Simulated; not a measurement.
**Mg₂Ge: density, localisation and related maps**

The calculation's input:

```
crystal:
  lattice:
    - [0.0, 3.189, 3.189]
    - [3.189, 0.0, 3.189]
    - [3.189, 3.189, 0.0]
  atoms:
    - { symbol: Ge, position: [0.0, 0.0, 0.0] }
    - { symbol: Mg, position: [0.75, 0.75, 0.75] }
    - { symbol: Mg, position: [0.25, 0.25, 0.25] }
hamiltonian:
  xc: pbe
  pseudopotentials: { kind: paw }
kpoints:
  mp_grid: { grid: [7, 7, 7] }
scf:
  occupations: { method: gaussian, width: 0.016 }
output:
  forces: true
  stress: true
  eigenvalues: true
  write_density: true
  write_potential: true
  elf: true
  volumetric_format: npy
```

Command:

```sh
dft run input.yaml --threads 2 --pin off --max-ram 5632MiB --backend cpu --events-out ev --progress --plain --runs-dir out
```

Below, planes, directions and counts refer to the conventional cell (a = 6.38 Å, b = 6.38 Å, c = 6.38 Å, α = 90.00°, β = 90.00°, γ = 90.00°).

Space group Fm-3m.

Level of theory: Kohn-Sham DFT of a periodic cell, PBE, built-in PAW.

Core electrons are frozen (PAW), and the valence fields are smoothed inside the atomic spheres.

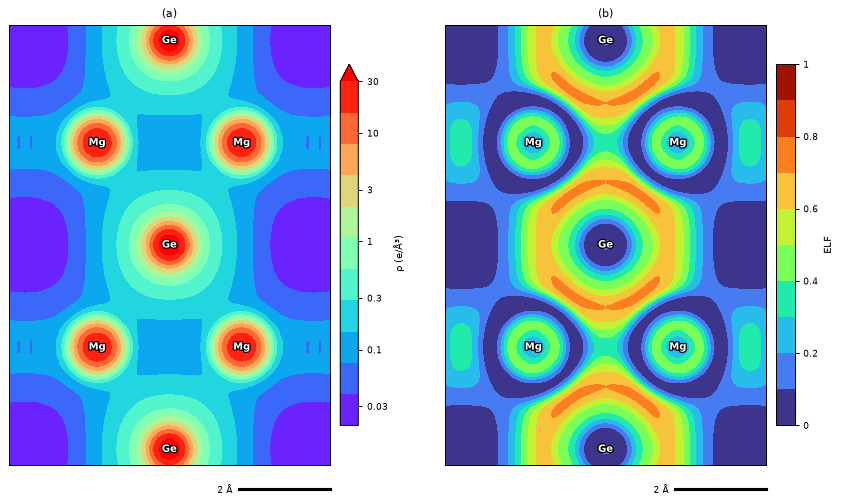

Figure 1. (a) valence electron density; (b) ELF on the (101) plane of the conventional cell.

What does the map show?

Answer. Atoms in the plane: Ge and Mg. Mg–Ge (2.76 Å): the density is about 0.23 e/Å³ at the midpoint; the ELF peaks at about 0.70 in the valence shell of Ge, 1.3 Å from its nucleus, and is about 0.70 at the midpoint. Between the atoms the lowest density in this plane is 0.02 e/Å³.

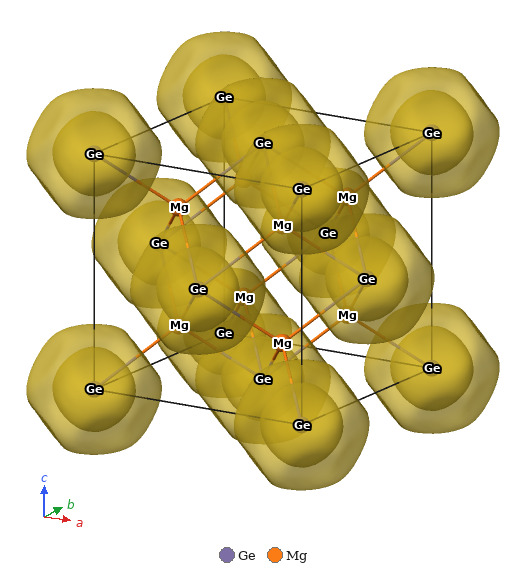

Figure 2. Isosurface of the electron localisation function at 0.55 (yellow), seen at an oblique angle. Core shells and regions of very low density are left out. Sticks mark near contacts.

Identify the bonds, lone pairs and shells in this picture.

Answer. The surface consists of four regions wrapped around Ge (the valence shell of each), counted in one cell of 12 atoms. Any copies at cell faces, edges or corners count once.

Does the calculation make it a metal, or give it a gap?

Answer. It is gapped, with a Kohn–Sham gap of 0.28 eV on the k-point mesh (the band edges may lie off the mesh, which would make the gap smaller).
